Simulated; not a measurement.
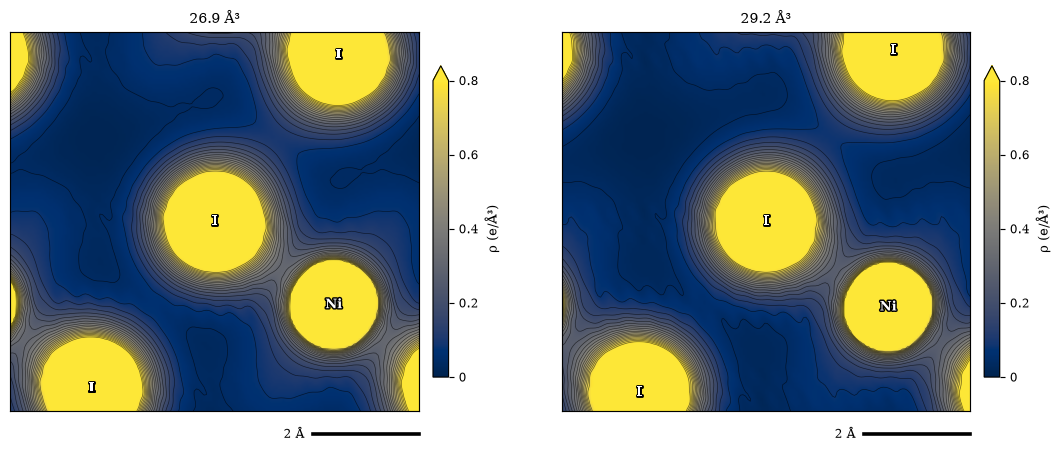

NiI2. The valence charge density (pseudo) of cells scaled evenly to different volumes (given per atom above each panel), on the (101̄) plane of each (indices in the axes of the cell below), at one length scale and on one colour scale.

Spin-polarised.

All numbers below come from Kohn-Sham DFT of a periodic cell, PBEsol, built-in PAW.

The largest cell:

```
I Ni
1.0
     3.91778    0.00000    0.00000
    -1.95889    1.13096    6.58801
     1.95889   -3.39289    0.00000
I Ni
2 1
Cartesian
  3.9178 -2.2619 1.6470
  0.0000 0.0000 4.9410
  0.0000 0.0000 0.0000
```

| volume (Å³/atom) | Ni–I contact in the plane (Å) | ρ at its midpoint (e/Å³) | pressure (GPa) | largest moment (μB) | 
| --- | --- | --- | --- | --- |
| 26.90 | 2.723 | 0.360 | −1.3 | 1.16 | 
| 28.05 | 2.761 | ? | ? | ? | 
| 29.19 | 2.798 | 0.319 | −4.0 | 1.25 | 

Estimate the missing row, and compare with the calculation.

Over the known rows ln ρ falls by 1.61 per Å of Ni–I distance (the line through the two), which gives 0.339 e/Å³ at 2.761 Å; the calculation gives 0.339 e/Å³. For the pressure, a straight line in volume between the neighbouring rows gives −2.7 GPa; the calculation gives −2.8. For the largest moment, a straight line in volume between the neighbouring rows gives 1.21 μB; the calculation gives 1.22.

Cost: 3 timed runs behind this (PBEsol single point; inputs of 3 atoms) took 26 to 31 s of wall time each, on one thread of Intel Xeon at 2.3 GHz. Launch command: `dft run input.yaml --threads 1 --pin off --max-ram 3584MiB --backend cpu --events-out ev --progress --plain --runs-dir out`. The hosts were shared with other jobs. The program was a development build.
